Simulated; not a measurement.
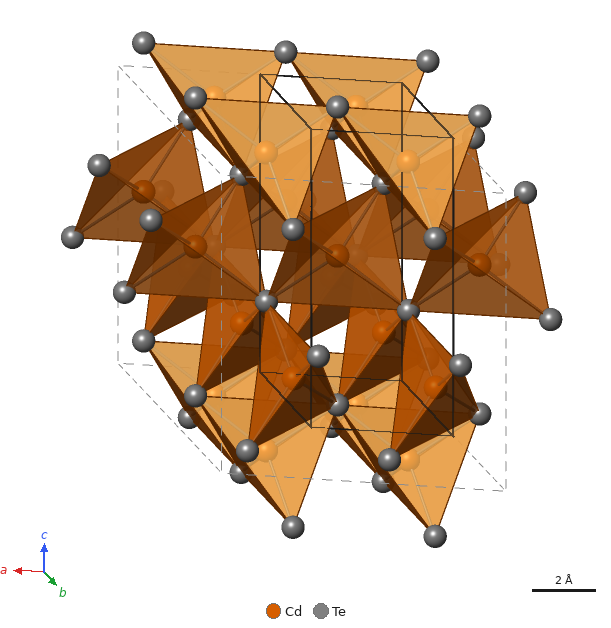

Shown here is a polyhedral view of the crystal, taken from a general direction. Shown are 2×2×1 repeats of the conventional unit cell, one of them outlined in solid lines. Some atoms of the next cells are drawn as well. Cell: a = 4.625 Å, b = 4.625 Å, c = 10.500 Å, α = 90.00°, β = 90.00°, γ = 120.00°.

Its composition is CdTe. Its lattice is primitive hexagonal, its space group P3_121 (No. 152). In the cell are 3 Cd, 3 Te, which makes 3 formula units. Each Cd has four Te at about 2.9 Å. About every Te there are four Cd at about 2.9 Å. The bonds build a three-dimensional framework.

Origin of the cell: a structure listed in the Materials Project. Earlier steps of the study may have refined or changed the cell and positions. It was run through an electronic-structure code as a DFT input.

Time and hardware: the run behind this (6 atoms in its input) took 39 s of wall time on 2 threads of Intel Xeon Platinum 8559C (Emerald Rapids), with a peak memory of 1.3 GiB. The host was shared with other jobs. The program was a development build.
